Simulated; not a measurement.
Structure data:

```
CELL_PARAMETERS angstrom
4.31759 0.00000 0.00000
0.00000 4.31759 0.00000
0.00000 0.00000 3.38900
ATOMIC_POSITIONS crystal
Ta 0.50000 0.50000 0.00000
Ru 0.02269 0.50000 0.52044
Ta 0.00000 0.00000 0.00000
Ru 0.52269 0.00000 0.52044
```

Question: Characterise the structure given above.

Answer: Formula: TaRu. The space group is Cm (No. 8); the lattice is base-centred monoclinic. There are 4 atoms in the cell: 2 Ta, 2 Ru. The coordination shell of Ta holds eight Ru in a distorted cubic arrangement at 2.62 to 2.86 Å. Each Ru has eight Ta in a distorted cubic arrangement at 2.62 to 2.86 Å. Some metal-metal contacts may not be counted. The bonds build a three-dimensional framework.

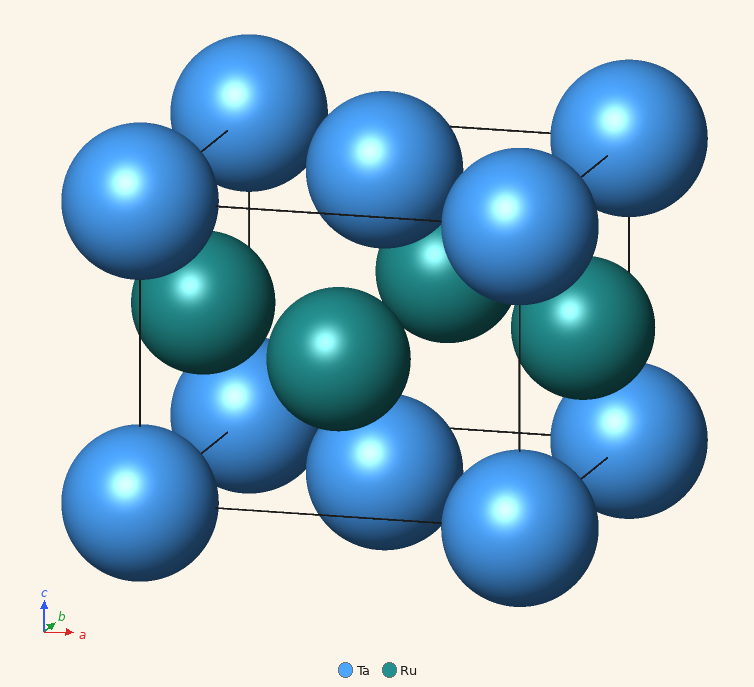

Spheres-only drawing of the structure, looking slightly off an axis. One conventional unit cell is outlined, and atoms on its boundary appear in each equivalent place. Colours: tantalum blue, ruthenium teal.

Its origin is a structure as deposited in the Crystallography Open Database. The cell was then strained or its atoms displaced on purpose. It was set up as input for a calculation with the program.

The run behind this (2 atoms in its input) lasted 0.83 s of wall time on one thread (processor not recorded). The program was a development build.
